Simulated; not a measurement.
# MgZnO$_{2}$: 5 runs along one coordinate

System: MgZnO$_{2}$ (R-3m, 4 atoms in the cell).
Method: Kohn-Sham DFT of a periodic cell, PBEsol, built-in PAW, no spin polarisation.

The 5 runs differ only in the geometry, by an even scaling of the cell at fixed fractional positions. The structure derives from a Materials Project entry.

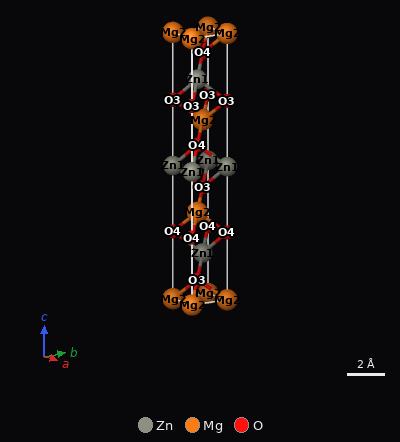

Figure 1. The structure of run 3 (ball-and-stick view of the cell 3 times as large as that of the calculation, set on its symmetry axes, seen slightly off an axis; atoms are numbered from 1 in the order of the input).

## Input of run 3
```yaml
crystal:
  lattice:
    - [1.5116001684, 0.8727227641, 4.9132712976]
    - [-1.5116001684, 0.8727227641, 4.9132712976]
    - [0.0, -1.7454455283, 4.9132712976]
  atoms:
    - { symbol: Zn, position: [0.5, 0.5, 0.5] }
    - { symbol: Mg, position: [0.0, 0.0, 0.0] }
    - { symbol: O, position: [0.747087, 0.747087, 0.747087] }
    - { symbol: O, position: [0.252913, 0.252913, 0.252913] }
hamiltonian:
  xc: pbesol
  pseudopotentials: { kind: paw }
kpoints:
  mp_grid: { grid: [10, 10, 10] }
scf:
  occupations: { method: fermi_dirac, width: 0.05 }
output:
  forces: true
  stress: true
  eigenvalues: true
```

Command:
```bash
dft run input.yaml --threads 2 --pin off --max-ram 5632MiB --backend cpu --events-out ev --progress --plain --runs-dir out
```

Run 4 differs from it as follows:
```diff
-    - [1.5116001684, 0.8727227641, 4.9132712976]
-    - [-1.5116001684, 0.8727227641, 4.9132712976]
-    - [0.0, -1.7454455283, 4.9132712976]
+    - [1.5218139929, 0.8786197184, 4.9464700837]
+    - [-1.5218139929, 0.8786197184, 4.9464700837]
+    - [0.0, -1.7572394369, 4.9464700837]
```

## Results, with one run withheld

| run | volume per atom (Å³) | free energy per atom, from the lowest run given (meV) | pressure (GPa) | gap on the mesh (eV) |
| --- | --- | --- | --- | --- |
| 1 | 9.326 | 2.19 | 3.69 | 2.71 |
| 2 | 9.524 | 0.00 | −0.09 | 2.57 |
| 3 | 9.722 | 2.21 | −3.47 | 2.44 |
| 4 | 9.921 | ? | ? | ? |
| 5 | 10.119 | 18.18 | −9.20 | 2.19 |

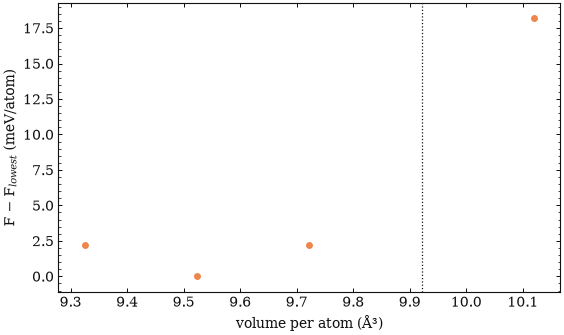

Figure 2. Free energy per atom of the runs given; the dotted line marks run 4.

Estimate the energy of run 4 from the others.

A quadratic polynomial in V^(−2/3) (the Birch–Murnaghan form), fitted to the 4 runs given, misses them by under 0.01 meV per atom. With x = V^(−2/3) − 0.22039 Å⁻², it reads F = 1.1527 − 1031.7 x + 2.3093e+05 x² (meV per atom). At run 4 it gives 8.42 meV per atom, and the run itself gives 8.43. The slope of the fit gives a pressure −dF/dV of −6.50 GPa there, and the run prints −6.49 GPa. The fit has its minimum at 9.520 Å³ per atom, where V d²F/dV² gives 171 GPa. Cell shape and fractional positions are held, so this is the stiffness under even scaling; the relaxed bulk modulus wasn't computed. The gap on the mesh goes, without turning, from 2.71 eV in run 1 to 2.19 eV in run 5; run 4 has 2.31 eV. These are gaps of this functional on this mesh, which can miss the band edges; they aren't the measured gap.

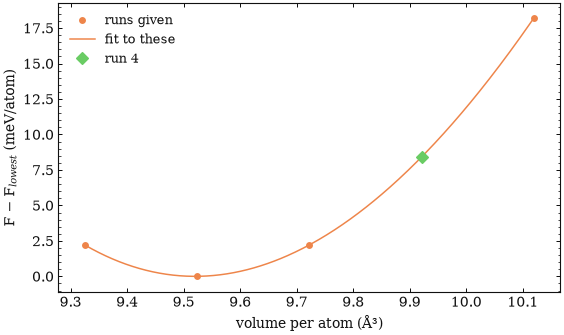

Figure 3. The fit and the withheld run.

## Output, shortened to warnings, some set-up lines, iterations and results (run 4)
```
Basis set: ecut = 420 eV, 779 PW (Γ), FFT grids on a1−a3, a2−a3, a3, exchange–correlation on 48×48×72 points (8 copies of the dense FFT grid, shifted against one another)
Symmetry: 12 space group operations
k-points: 116 of 1000
Initial density: superposition of atomic densities (neutral atoms: chi_scale 0, normalization atom), corrected by the library's trained network
[...]
SCF iter   1: F=—  HF=-6317.777614 eV  |F-HF|=—  |Δ(HF+E_count)|=         —  Δρ=1.59e-2  dr2=8.17e-2  ethr=1.77e-3  ⟨swp⟩=5.8  Hψ=11356  notcnv=0
SCF iter   2: F=—  HF=-6317.755870 eV  |F-HF|=—  |Δ(HF+E_count)|=   2.17e-2  Δρ=3.12e-3  dr2=4.61e-3  ethr=2.40e-4  ⟨swp⟩=2.7  Hψ=5042  notcnv=0
SCF iter   3: F=—  HF=-6317.754824 eV  |F-HF|=—  |Δ(HF+E_count)|=   1.05e-3  Δρ=1.65e-3  dr2=4.96e-4  ethr=1.35e-5  ⟨swp⟩=2.0  Hψ=4028  notcnv=0
SCF iter   4: F=—  HF=-6317.754633 eV  |F-HF|=—  |Δ(HF+E_count)|=   1.91e-4  Δρ=4.92e-4  dr2=4.63e-5  ethr=1.46e-6  ⟨swp⟩=2.0  Hψ=3722  notcnv=0
SCF iter   5: F=—  HF=-6317.754621 eV  |F-HF|=—  |Δ(HF+E_count)|=   1.18e-5  Δρ=6.46e-5  dr2=8.94e-7  ethr=1.36e-7  ⟨swp⟩=2.6  Hψ=3909  notcnv=0
SCF iter   6: F=-6317.754621 eV  HF=-6317.754621 eV  |F-HF|=2.51e-9  |Δ(HF+E_count)|=   1.73e-8  Δρ=1.09e-5  dr2=2.25e-8  ethr=2.94e-10  ⟨swp⟩=5.6  Hψ=10822  notcnv=0
SCF 1 converged in 6 iterations: F = -6317.754621 eV  dr2 = 2.25e-8
SCF converged after 6 iterations
Free energy (F): -6317.754621 eV
Harris-Foulkes:  -6317.754621 eV  (|F-HF|=2.51e-9)
Internal energy: -6317.754621 eV  (E = F + TS)
E sigma→0 (E₀):  -6317.754621 eV
Fermi energy:    9.667327 eV
--- Per-component energies (eV) ---
  E_band       = -231.294497
  E_kinetic    = 558.710201
  E_local      = -3368.091585  (includes V_loc(G=0)·N_el)
  E_nonlocal   = 814.486608
  E_hartree    = 1272.757567
  E_xc         = -310.694650
  E_vxc        = -277.779309  (∫ρ·V_xc dr)
  E_paw        = -2382.643949  (= ΣΔE_a)
  E_vpaw       = -504.145271  (= ΣTr[D̂ρ^β])
  E_aug_tail   = 0.004460  (compensation charges beyond the density's cutoff)
  E_ewald      = -2903.210066
  E_core_change = 0.926793  (= ΣΔE_core)
  E_smearing   = -0.000000  (= −TS)
  E_closure    = 0.000000  (closes the sum)
  Σ components = -6317.754621   (vs F -6317.754621, Δ=0.00e0)
--- Forces (eV/Å), atoms counted from 1 ---
  atom   1  Zn    -0.00000000     0.00000000     0.00000000
  atom   2  Mg     0.00000000     0.00000000    -0.00000000
  atom   3  O      0.00000000    -0.00000000     0.22741747
  atom   4  O     -0.00000000     0.00000000    -0.22741747
  max |Σ_I F_I| component: 2.78e-17 eV/Å
--- Stress (GPa, compression-positive) ---
       -6.340748       0.000000       0.000000
        0.000000      -6.340748       0.000000
        0.000000       0.000000      -6.794805
  P = ⅓ Tr σ = -6.4921 GPa (-64.921 kbar)
```
